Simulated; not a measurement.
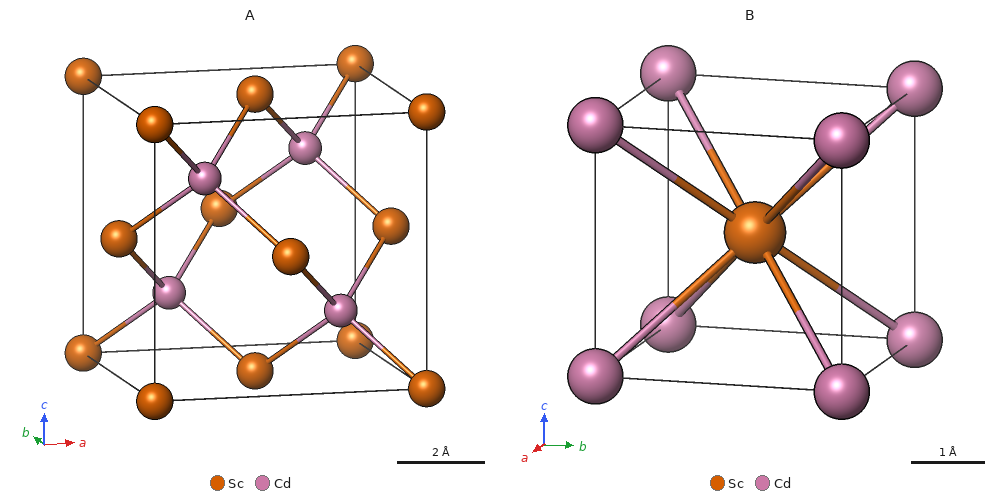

Two structures of ScCd, each relaxed to rest (conventional cells in solid outline, small ones repeated, not to one scale). Method: DFT PBE, scalar-relativistic, plane waves, PAW, without spin polarisation.

> Give the type and space group of each.

A: zinc blende (sphalerite type), F-43m. B: caesium chloride (CsCl, B2) type, Pm-3m.

> Which has the lower energy, and by how much?

B is lower, by 1113 meV/atom at this level of theory (energies at zero smearing). Volumes: A 34.5, B 22.2 Å³/atom.

One or both may be structure types tried for this composition rather than known phases.

Time and hardware: of two timed runs behind this (PBE cell relaxation), the shorter needed 24 s of wall time and the longer 40 s, on one thread of Arm Neoverse V2. Shared hosts; development build.
